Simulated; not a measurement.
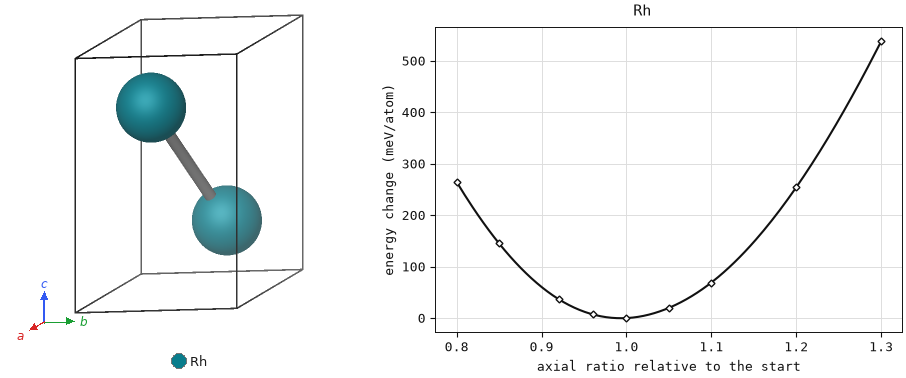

The picture above shows the energy change against relative axial ratio for Rh, space group P6_3/mmc (No. 194). The cell is drawn beside the plot.

Structure:
```
CELL_PARAMETERS angstrom
2.73098 0.00000 0.00000
-1.36549 2.36510 0.00000
0.00000 0.00000 4.42849
ATOMIC_POSITIONS crystal
Rh 0.66667 0.33333 0.75000
Rh 0.33333 0.66667 0.25000
```

Calculation: deformation of a crystal at fixed volume, lengths along the axis scaled against those across it, fractional coordinates fixed, by plane-wave density functional theory with PAW datasets, free energies less that of the undisturbed cell, pressure positive in compression; scalar-relativistic. Level: r2SCAN, no spin polarisation.

```json
{"setting": "wave cutoff", "value": "500 eV"}
{"setting": "k mesh", "value": "24×24×12"}
{"setting": "occupations", "value": "Gaussian"}
{"setting": "smearing width", "value": "0.15 eV"}
{"setting": "k shift", "value": "(0, 0, 0) (mesh steps)"}
{"setting": "start", "value": "as given"}
{"setting": "path", "value": "axial"}
{"setting": "axis direction", "value": "(0, 0, 1) (Cartesian unit vector)"}
```

From this curve and the settings, what does the calculation give for the pressure at the same points?

The pressure goes from 2.4 GPa at relative axial ratio 0.80 to 12.6 GPa at 1.30, not monotonically, with a low of −9.6 GPa at 1.00, and changes sign near 0.82 and 1.19.

| axial ratio relative to the start | pressure (GPa) |
| --- | --- |
| 0.80 | 2.4 |
| 0.85 | −2.7 |
| 0.92 | −7.6 |
| 0.96 | −9.1 |
| 1.00 | −9.6 |
| 1.05 | −9.0 |
| 1.10 | −7.1 |
| 1.20 | 0.6 |
| 1.30 | 12.6 |

Note: reference crystal is not relaxed; the atomic fractions, and in a volume scan the shape, are frozen while scaling, which makes layered, chain and framework solids too stiff.

Time and hardware: 8 of the runs behind this (r2SCAN single point; inputs of 2 atoms) took 22 to 32 s of wall time each (median 24 s), on one thread of Intel Xeon Platinum 8259CL (Skylake/Cascade Lake). Launch command: `dft run input.yaml --threads 1 --pin off --max-ram 2560MiB --backend cpu --events-out ev --progress --plain --runs-dir out`. The hosts were shared, so the times are rough. The program was a development build.
